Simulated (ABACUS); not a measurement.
**Sn: geometry relaxation (part 2 of 2)**

Continued. System: Sn (Fd-3m, 2 atoms in the cell). Method: Kohn-Sham DFT of a periodic cell, PBEsol, SSSP 1.3 efficiency PBE, no spin polarisation (ABACUS 3.10.1); cutoff 748.31 eV, 6×6×6 k-mesh, fermi-dirac of 0.05 eV. The structure derives from an entry of the Crystallography Open Database.

### Standard output, continued
```
 -------------------------------------------
 START CHARGE      : atomic
 ITER       ETOT/eV          EDIFF/eV         DRHO
 DA1     -4.41954784e+03   0.00000000e+00   2.5086e+00
 DA2     -4.43052826e+03  -1.09804239e+01   1.4337e-01
 DA3     -4.43087715e+03  -3.48893685e-01   2.9043e-03
 DA4     -4.43088057e+03  -3.41252339e-03   1.4721e-04
 DA5     -4.43088118e+03  -6.08436092e-04   3.4651e-06
 DA6     -4.43088119e+03  -1.52716220e-05   2.0295e-07
 DA7     -4.43088119e+03  -7.38922656e-07   1.8830e-09
----------------------------------------------------------------
 TOTAL-STRESS (KBAR)
----------------------------------------------------------------
         0.4488779347         0.0000000000        -0.0000000000
         0.0000000000         0.4488779347        -0.0000000000
         0.0000000000        -0.0000000000         0.4488779347
----------------------------------------------------------------
 TOTAL-PRESSURE: 0.448878 KBAR
```

### Trajectory as extended XYZ (Å, eV, eV/Å), 3 frames, from step=0 to step=2
```
2
Lattice="0.0000 3.2333 3.2333 3.2333 0.0000 3.2333 3.2333 3.2333 0.0000" Properties=species:S:1:pos:R:3:forces:R:3 step=0 energy=-4430.86903 pressure_GPa=1.52
Sn    1.6167    1.6167    1.6167    0.0000   0.0000   0.0000
Sn    0.0000    0.0000    0.0000    0.0000   0.0000   0.0000
2
Lattice="0.0000 3.2408 3.2408 3.2408 0.0000 3.2408 3.2408 3.2408 0.0000" Properties=species:S:1:pos:R:3:forces:R:3 step=1 energy=-4430.87342 pressure_GPa=1.19
Sn    1.6204    1.6204    1.6204    0.0000   0.0000   0.0000
Sn    0.0000    0.0000    0.0000    0.0000   0.0000   0.0000
2
Lattice="0.0000 3.2684 3.2684 3.2684 0.0000 3.2684 3.2684 3.2684 -0.0000" Properties=species:S:1:pos:R:3:forces:R:3 step=2 energy=-4430.88119 pressure_GPa=0.04
Sn    1.6342    1.6342    1.6342    0.0000   0.0000   0.0000
Sn    0.0000    0.0000    0.0000    0.0000   0.0000   0.0000
```

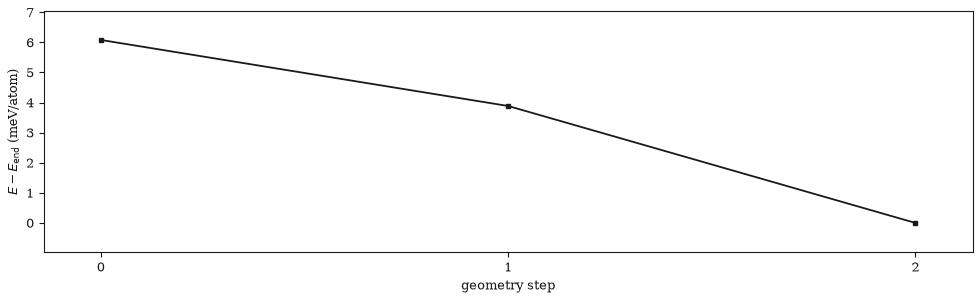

**Figure 1.** Progress of the relaxation, step by step (steps are counted from 0).

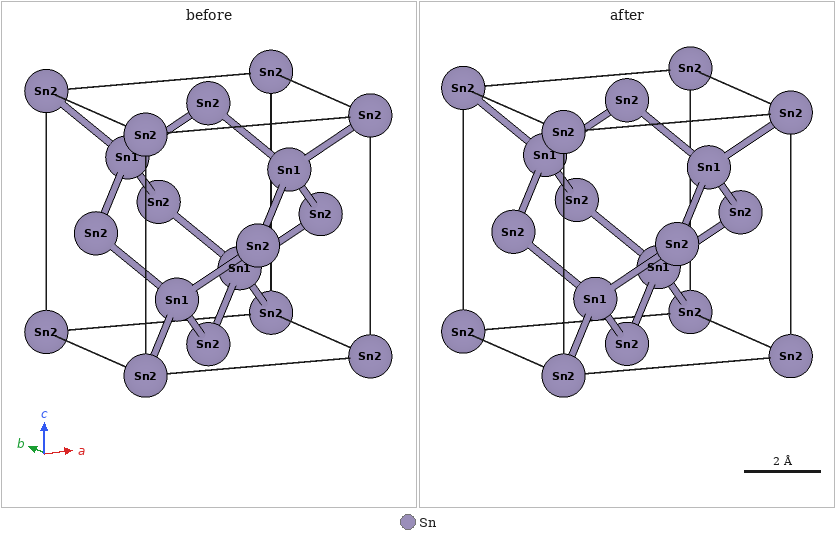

**Figure 2.** Before (left) and after (right) the relaxation, at one scale (ball-and-stick view of the cell 4 times as large as that of the calculation, set on its symmetry axes, seen slightly off an axis). The atoms keep their places relative to the cell (all moves are under 0.005 Å). The drawn cell changes as follows: a = b = c 6.467 → 6.537 Å (+1.1 %); the volume changes by +3.3 %. Among the contacts that change: Sn1–Sn2 2.800 → 2.831 Å. The space group stays Fd-3m (No. 227). The energy falls by 6.1 meV per atom in 2 geometry steps. All forces vanish by symmetry, so only the cell relaxes. Pressure: 1.52 GPa at the start and 0.04 GPa at the end. (Atoms are counted from 1 in the order of the input.)

The run was set up as follows.

### Input
```python
"""Relaxation by an ASE optimiser with ABACUS as a small file-based calculator."""
import re
import subprocess
import spglib
from ase import Atoms
import numpy as np
from ase.calculators.calculator import Calculator, all_changes
from ase.filters import FrechetCellFilter
from ase.io import read
from ase.optimize import BFGS
from ase.stress import full_3x3_to_voigt_6_stress
from ase.units import Bohr, GPa

atoms = read("Sn.cif")
cell, frac, numbers = spglib.standardize_cell((atoms.cell[:], atoms.get_scaled_positions(), atoms.numbers), to_primitive=True, symprec=1e-4)
atoms = Atoms(numbers=numbers, cell=cell, scaled_positions=frac, pbc=True)  # the primitive cell
atoms = atoms[(-atoms.numbers).argsort(kind="stable")]  # ABACUS lists atoms element by element
pseudo = {'Sn': 'Sn_pbe_v1.uspp.F.UPF'}
orbital = {}
magmoms = None
kmesh = [6, 6, 6]
params = {
    'suffix': 'Sn',
    'calculation': 'scf',
    'basis_type': 'pw',
    'pseudo_dir': './',
    'symmetry': 1,
    'dft_functional': 'pbesol',
    'ecutwfc': 55,
    'pseudo_rcut': 10,
    'nspin': 1,
    'nbands': 18,
    'ks_solver': 'dav',
    'smearing_method': 'fd',
    'smearing_sigma': 0.00367493,
    'scf_thr': 1e-08,
    'scf_nmax': 100,
    'mixing_type': 'broyden',
    'mixing_beta': 0.7,
    'cal_force': 1,
    'cal_stress': 1,
    'ecutrho': 440,
    'kpar': 4,
}


def write_input(atoms):
    symbols = atoms.get_chemical_symbols()
    elements = list(dict.fromkeys(symbols))
    lines = ["ATOMIC_SPECIES"] + [f"{e} {atoms.get_masses()[symbols.index(e)]:.4f} {pseudo[e]}" for e in elements]
    if orbital:
        lines += ["", "NUMERICAL_ORBITAL"] + [orbital[e] for e in elements]
    lines += ["", "LATTICE_CONSTANT", f"{1 / Bohr:.10f}", "", "LATTICE_VECTORS"]
    lines += [" ".join(f"{x:.10f}" for x in v) for v in atoms.cell]
    lines += ["", "ATOMIC_POSITIONS", "Direct"]
    for e in elements:
        lines += ["", e, "0.0", str(symbols.count(e))]
        for i, p in enumerate(atoms.get_scaled_positions(wrap=False)):
            if symbols[i] == e:
                mag = "" if magmoms is None else " mag " + " ".join(str(x) for x in (magmoms[i] if isinstance(magmoms[i], list) else [magmoms[i]]))
                lines.append(" ".join(f"{x:.10f}" for x in p) + " 1 1 1" + mag)
    open("STRU", "w").write("\n".join(lines) + "\n")
    open("KPT", "w").write("K_POINTS\n0\nGamma\n%d %d %d 0 0 0\n" % tuple(kmesh))
    open("INPUT", "w").write("INPUT_PARAMETERS\n" + "".join(f"{k:<20s}{v}\n" for k, v in params.items()))


class Abacus(Calculator):
    implemented_properties = ["energy", "free_energy", "forces", "stress"]

    def calculate(self, atoms=None, properties=("energy",), system_changes=all_changes):
        super().calculate(atoms, properties, system_changes)
        write_input(self.atoms)
        subprocess.run(['mpirun', '-np', '4', 'abacus'], check=True)
        log = open("OUT.Sn/running_scf.log").read()
        if "charge density convergence is achieved" not in log:
            raise RuntimeError("SCF not converged")
        rows = lambda title, n: np.array([l.split()[-3:] for l in log.split(title)[-1].split("\n")[2:2 + n]], float)
        energy = float(re.findall(r"FINAL_ETOT_IS (\S+)", log)[-1])
        stress = -rows("TOTAL-STRESS", 3) / 10 * GPa  # ABACUS prints kbar, compression positive
        self.results = dict(energy=energy, free_energy=energy, forces=rows("TOTAL-FORCE", len(self.atoms)), stress=full_3x3_to_voigt_6_stress(stress))


atoms.calc = Abacus()
opt = BFGS(FrechetCellFilter(atoms), logfile="opt.log", trajectory="relax.traj")
print("optimiser converged:", opt.run(fmax=0.02, steps=60))
```

### File Sn.cif
```
data_Sn
_cell_length_a 6.46668560
_cell_length_b 6.46668560
_cell_length_c 6.46668560
_cell_angle_alpha 90.00000000
_cell_angle_beta 90.00000000
_cell_angle_gamma 90.00000000
_space_group_name_H-M_alt 'Fd-3m'
_space_group_name_Hall 'F 4d 2 3 -1d'
_space_group_IT_number 227
loop_
_space_group_symop_operation_xyz
'x,y,z'
'-y+1/4,x+1/4,z+1/4'
'-x,-y+1/2,z+1/2'
'y+3/4,-x+1/4,z+3/4'
'x,-y,-z'
'-y+1/4,-x+3/4,-z+3/4'
'-x,y+1/2,-z+1/2'
'y+3/4,x+3/4,-z+1/4'
'z,x,y'
'z+1/4,-y+1/4,x+1/4'
'z+1/2,-x,-y+1/2'
'z+3/4,y+3/4,-x+1/4'
'-z,x,-y'
'-z+3/4,-y+1/4,-x+3/4'
'-z+1/2,-x,y+1/2'
'-z+1/4,y+3/4,x+3/4'
'y,z,x'
'x+1/4,z+1/4,-y+1/4'
'-y+1/2,z+1/2,-x'
'-x+1/4,z+3/4,y+3/4'
'-y,-z,x'
'-x+3/4,-z+3/4,-y+1/4'
'y+1/2,-z+1/2,-x'
'x+3/4,-z+1/4,y+3/4'
'-x+1/4,-y+1/4,-z+1/4'
'y,-x,-z'
'x+1/4,y+3/4,-z+3/4'
'-y+1/2,x,-z+1/2'
'-x+1/4,y+1/4,z+1/4'
'y,x+1/2,z+1/2'
'x+1/4,-y+3/4,z+3/4'
'-y+1/2,-x+1/2,z'
'-z+1/4,-x+1/4,-y+1/4'
'-z,y,-x'
'-z+3/4,x+1/4,y+3/4'
'-z+1/2,-y+1/2,x'
'z+1/4,-x+1/4,y+1/4'
'z+1/2,y,x+1/2'
'z+3/4,x+1/4,-y+3/4'
'z,-y+1/2,-x+1/2'
'-y+1/4,-z+1/4,-x+1/4'
'-x,-z,y'
'y+3/4,-z+3/4,x+1/4'
'x,-z+1/2,-y+1/2'
'y+1/4,z+1/4,-x+1/4'
'x+1/2,z+1/2,y'
'-y+3/4,z+3/4,x+1/4'
'-x+1/2,z,-y+1/2'
'x,y+1/2,z+1/2'
'-y+1/4,x+3/4,z+3/4'
'-x,-y,z'
'y+3/4,-x+3/4,z+1/4'
'x,-y+1/2,-z+1/2'
'-y+1/4,-x+1/4,-z+1/4'
'-x,y,-z'
'y+3/4,x+1/4,-z+3/4'
'z,x+1/2,y+1/2'
'z+1/4,-y+3/4,x+3/4'
'z+1/2,-x+1/2,-y'
'z+3/4,y+1/4,-x+3/4'
'-z,x+1/2,-y+1/2'
'-z+3/4,-y+3/4,-x+1/4'
'-z+1/2,-x+1/2,y'
'-z+1/4,y+1/4,x+1/4'
'y,z+1/2,x+1/2'
'x+1/4,z+3/4,-y+3/4'
'-y+1/2,z,-x+1/2'
'-x+1/4,z+1/4,y+1/4'
'-y,-z+1/2,x+1/2'
'-x+3/4,-z+1/4,-y+3/4'
'y+1/2,-z,-x+1/2'
'x+3/4,-z+3/4,y+1/4'
'-x+1/4,-y+3/4,-z+3/4'
'y,-x+1/2,-z+1/2'
'x+1/4,y+1/4,-z+1/4'
'-y+1/2,x+1/2,-z'
'-x+1/4,y+3/4,z+3/4'
'y,x,z'
'x+1/4,-y+1/4,z+1/4'
'-y+1/2,-x,z+1/2'
'-z+1/4,-x+3/4,-y+3/4'
'-z,y+1/2,-x+1/2'
'-z+3/4,x+3/4,y+1/4'
'-z+1/2,-y,x+1/2'
'z+1/4,-x+3/4,y+3/4'
'z+1/2,y+1/2,x'
'z+3/4,x+3/4,-y+1/4'
'z,-y,-x'
'-y+1/4,-z+3/4,-x+3/4'
'-x,-z+1/2,y+1/2'
'y+3/4,-z+1/4,x+3/4'
'x,-z,-y'
'y+1/4,z+3/4,-x+3/4'
'x+1/2,z,y+1/2'
'-y+3/4,z+1/4,x+3/4'
'-x+1/2,z+1/2,-y'
'x+1/2,y,z+1/2'
'-y+3/4,x+1/4,z+3/4'
'-x+1/2,-y+1/2,z'
'y+1/4,-x+1/4,z+1/4'
'x+1/2,-y,-z+1/2'
'-y+3/4,-x+3/4,-z+1/4'
'-x+1/2,y+1/2,-z'
'y+1/4,x+3/4,-z+3/4'
'z+1/2,x,y+1/2'
'z+3/4,-y+1/4,x+3/4'
'z,-x,-y'
'z+1/4,y+3/4,-x+3/4'
'-z+1/2,x,-y+1/2'
'-z+1/4,-y+1/4,-x+1/4'
'-z,-x,y'
'-z+3/4,y+3/4,x+1/4'
'y+1/2,z,x+1/2'
'x+3/4,z+1/4,-y+3/4'
'-y,z+1/2,-x+1/2'
'-x+3/4,z+3/4,y+1/4'
'-y+1/2,-z,x+1/2'
'-x+1/4,-z+3/4,-y+3/4'
'y,-z+1/2,-x+1/2'
'x+1/4,-z+1/4,y+1/4'
'-x+3/4,-y+1/4,-z+3/4'
'y+1/2,-x,-z+1/2'
'x+3/4,y+3/4,-z+1/4'
'-y,x,-z'
'-x+3/4,y+1/4,z+3/4'
'y+1/2,x+1/2,z'
'x+3/4,-y+3/4,z+1/4'
'-y,-x+1/2,z+1/2'
'-z+3/4,-x+1/4,-y+3/4'
'-z+1/2,y,-x+1/2'
'-z+1/4,x+1/4,y+1/4'
'-z,-y+1/2,x+1/2'
'z+3/4,-x+1/4,y+3/4'
'z,y,x'
'z+1/4,x+1/4,-y+1/4'
'z+1/2,-y+1/2,-x'
'-y+3/4,-z+1/4,-x+3/4'
'-x+1/2,-z,y+1/2'
'y+1/4,-z+3/4,x+3/4'
'x+1/2,-z+1/2,-y'
'y+3/4,z+1/4,-x+3/4'
'x,z+1/2,y+1/2'
'-y+1/4,z+3/4,x+3/4'
'-x,z,-y'
'x+1/2,y+1/2,z'
'-y+3/4,x+3/4,z+1/4'
'-x+1/2,-y,z+1/2'
'y+1/4,-x+3/4,z+3/4'
'x+1/2,-y+1/2,-z'
'-y+3/4,-x+1/4,-z+3/4'
'-x+1/2,y,-z+1/2'
'y+1/4,x+1/4,-z+1/4'
'z+1/2,x+1/2,y'
'z+3/4,-y+3/4,x+1/4'
'z,-x+1/2,-y+1/2'
'z+1/4,y+1/4,-x+1/4'
'-z+1/2,x+1/2,-y'
'-z+1/4,-y+3/4,-x+3/4'
'-z,-x+1/2,y+1/2'
'-z+3/4,y+1/4,x+3/4'
'y+1/2,z+1/2,x'
'x+3/4,z+3/4,-y+1/4'
'-y,z,-x'
'-x+3/4,z+1/4,y+3/4'
'-y+1/2,-z+1/2,x'
'-x+1/4,-z+1/4,-y+1/4'
'y,-z,-x'
'x+1/4,-z+3/4,y+3/4'
'-x+3/4,-y+3/4,-z+1/4'
'y+1/2,-x+1/2,-z'
'x+3/4,y+1/4,-z+3/4'
'-y,x+1/2,-z+1/2'
'-x+3/4,y+3/4,z+1/4'
'y+1/2,x,z+1/2'
'x+3/4,-y+1/4,z+3/4'
'-y,-x,z'
'-z+3/4,-x+3/4,-y+1/4'
'-z+1/2,y+1/2,-x'
'-z+1/4,x+3/4,y+3/4'
'-z,-y,x'
'z+3/4,-x+3/4,y+1/4'
'z,y+1/2,x+1/2'
'z+1/4,x+3/4,-y+3/4'
'z+1/2,-y,-x+1/2'
'-y+3/4,-z+3/4,-x+1/4'
'-x+1/2,-z+1/2,y'
'y+1/4,-z+1/4,x+1/4'
'x+1/2,-z,-y+1/2'
'y+3/4,z+3/4,-x+1/4'
'x,z,y'
'-y+1/4,z+1/4,x+1/4'
'-x,z+1/2,-y+1/2'
loop_
_atom_site_label
_atom_site_type_symbol
_atom_site_symmetry_multiplicity
_atom_site_Wyckoff_symbol
_atom_site_fract_x
_atom_site_fract_y
_atom_site_fract_z
_atom_site_occupancy
Sn1 Sn 8 a 0.2500000000 0.2500000000 0.2500000000 1
```

### File INPUT
```
INPUT_PARAMETERS
suffix              Sn
calculation         scf
basis_type          pw
pseudo_dir          ./
symmetry            1
dft_functional      pbesol
ecutwfc             55
pseudo_rcut         10
nspin               1
nbands              18
ks_solver           dav
smearing_method     fd
smearing_sigma      0.00367493
scf_thr             1e-08
scf_nmax            100
mixing_type         broyden
mixing_beta         0.7
cal_force           1
cal_stress          1
ecutrho             440
kpar                4
```

### File STRU
```
ATOMIC_SPECIES
Sn 118.7100 Sn_pbe_v1.uspp.F.UPF

LATTICE_CONSTANT
1.8897261258

LATTICE_VECTORS
0.0000000000 3.2684237904 3.2684237904
3.2684237904 0.0000000000 3.2684237904
3.2684237904 3.2684237904 -0.0000000000

ATOMIC_POSITIONS
Direct

Sn
0.0
2
0.2500000000 0.2500000000 0.2500000000 1 1 1
0.0000000000 -0.0000000000 -0.0000000000 1 1 1
```

### File KPT
```
K_POINTS
0
Gamma
6 6 6 0 0 0
```

Launch command:
```bash
OMP_NUM_THREADS=1 python run_abacus.py > log
```

### Summary

```csv
quantity,value
outcome,converged
space group (tolerance 0.01 Å),Fd-3m (227)
electrons treated,28
free energy,−4430.8812 eV
Fermi energy,7.338 eV
gap on the k-point mesh,none (metallic)
pressure,0.04 GPa
final volume,69.83 Å³
largest force (length of the vector) at the end,under 0.001 eV/Å
final cell,"a = 4.622 Å, b = 4.622 Å, c = 4.622 Å, α = 60.00°, β = 60.00°, γ = 60.00°"
hardware,"4 threads of Intel Xeon (Granite Rapids), 16 GiB of memory available, shared host"
```
